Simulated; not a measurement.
```
Hf O
1.0
     0.00000    7.20861    5.26397
     7.20861    0.00000   -5.26397
    -7.20861    0.00000   -5.26397
Hf O
15 32
Direct
  0.75607 0.99867 0.24867
  0.25000 0.50133 0.25739
  0.25000 0.00739 0.75133
  0.75000 0.75000 0.50000
  0.75000 0.25000 0.00000
  0.25000 0.75000 0.00000
  0.74393 0.49261 0.74261
  0.50142 0.24612 0.25202
  0.99858 0.99470 0.00060
  0.49410 0.49798 0.99940
  0.50142 0.00202 0.49612
  0.99858 0.75060 0.24470
  0.00590 0.25388 0.75530
  0.49410 0.74940 0.74798
  0.00590 0.50530 0.50388
  0.25000 0.01082 0.51836
  0.73845 0.76959 0.27395
  0.25000 0.26836 0.26082
  0.25000 0.78063 0.77814
  0.76155 0.53550 0.53114
  0.73845 0.02395 0.01959
  0.25000 0.52814 0.03063
  0.76155 0.28114 0.78550
  0.52941 0.23570 0.48570
  0.97059 0.95629 0.20629
  0.49574 0.46656 0.22355
  0.49574 0.97355 0.71656
  0.00426 0.72781 0.47082
  0.00426 0.22082 0.97781
  0.49276 0.71865 0.96865
  0.00724 0.47589 0.72589
  0.50754 0.48918 0.73918
  0.99246 0.23164 0.48164
  0.50436 0.73041 0.46886
  0.50436 0.21886 0.98041
  0.99564 0.96450 0.72605
  0.99564 0.47605 0.21450
  0.50249 0.97186 0.22186
  0.99751 0.71937 0.96937
  0.25000 0.26430 0.79371
  0.75698 0.03344 0.52918
  0.25000 0.54371 0.51430
  0.25000 0.02411 0.03135
  0.74302 0.77219 0.77645
  0.75698 0.27918 0.28344
  0.25000 0.78135 0.27411
  0.74302 0.52645 0.02219
```

Spin-polarised.

Theory: DFT PBE, scalar-relativistic, plane waves, PAW.

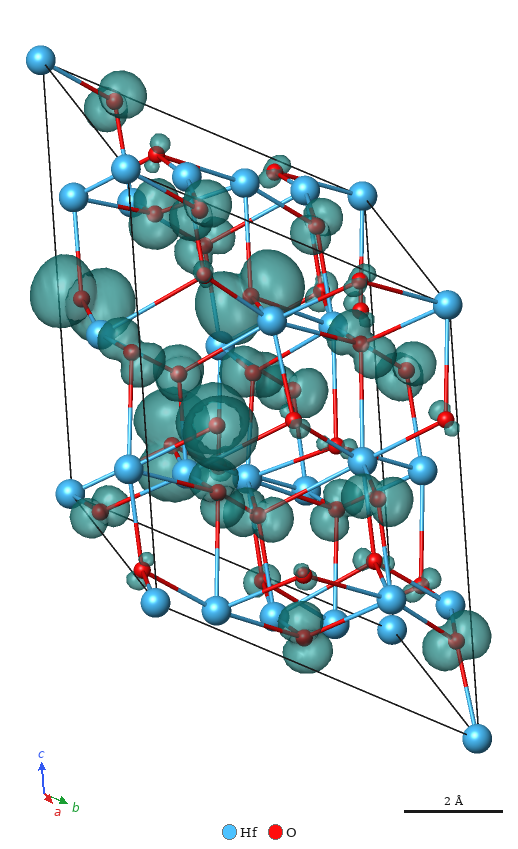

Hf$_{15}$O$_{32}$ (cell with a defect). Isosurface of the spin density at +0.03 e/Å³ (teal), seen slightly off an axis. Sticks mark near contacts.

Core electrons are frozen (PAW), and the valence fields are smoothed inside the atomic spheres.

Question: Where is the spin, and how is it ordered?

Answer: The largest spin moments sit on O: +0.6 μB (×4) in one cell of 47 atoms, with smaller moments on other sites: O (up to +0.09 μB): parallel main moments (a ferromagnetic arrangement) in this solution. The cell of the calculation (47 atoms) carries 4.0 μB of net spin moment.

Time and hardware: the PBE relaxation behind this (47 atoms in its input) took 2.1 min of wall time on 4 threads of virtual AMD Turin (Zen 5), with a peak memory of 3.9 GiB. Command: `dft run input.yaml --threads 4 --pin off --max-ram 10240MiB --backend cpu --events-out ev --progress --plain --runs-dir out`. The host was shared with other jobs. The program was a development build.
